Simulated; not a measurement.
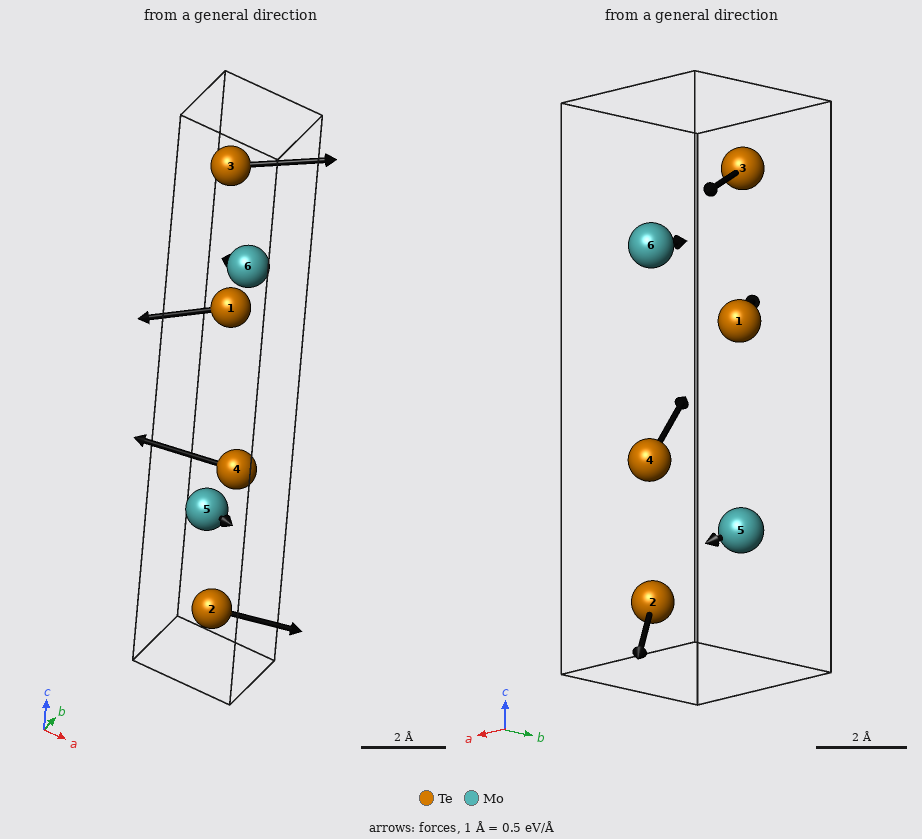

Spheres-only drawing of the structure, looking from two general directions. Atoms at the boundary of the simulation cell (the box) are drawn once for each face, edge or corner they touch. The arrows are the computed forces on the atoms.

System: Te₂Mo. Method: DFT PBEsol, scalar-relativistic, plane waves, PAW; cutoff 420 eV, a 12×12×2 grid in reciprocal space, Gaussian smearing of 0.05 eV, no spin polarisation.

Are the atoms in equilibrium?

Answer. No. The atoms still feel forces of up to about 1.1 eV/Å, far above a usual threshold of 0.01 to 0.03 eV/Å.

Which atom has the biggest force on it?

Answer. Te3 and Te4, about 1.1 eV/Å.

List the mean force on each species.

Answer. Mean magnitudes: about Te 0.99 eV/Å, Mo 0.24 eV/Å.

Its origin is a structure as deposited in the Crystallography Open Database. The cell was then strained or its atoms displaced on purpose. A calculation with the program used it as input.

Time and hardware: the PBEsol single point behind this (6 atoms in its input) needed 98 s on 2 threads of Intel Xeon at 2.5 GHz (Skylake/Cascade Lake), with a peak memory of 1 GiB. The host was shared with other jobs. The program was a development build.
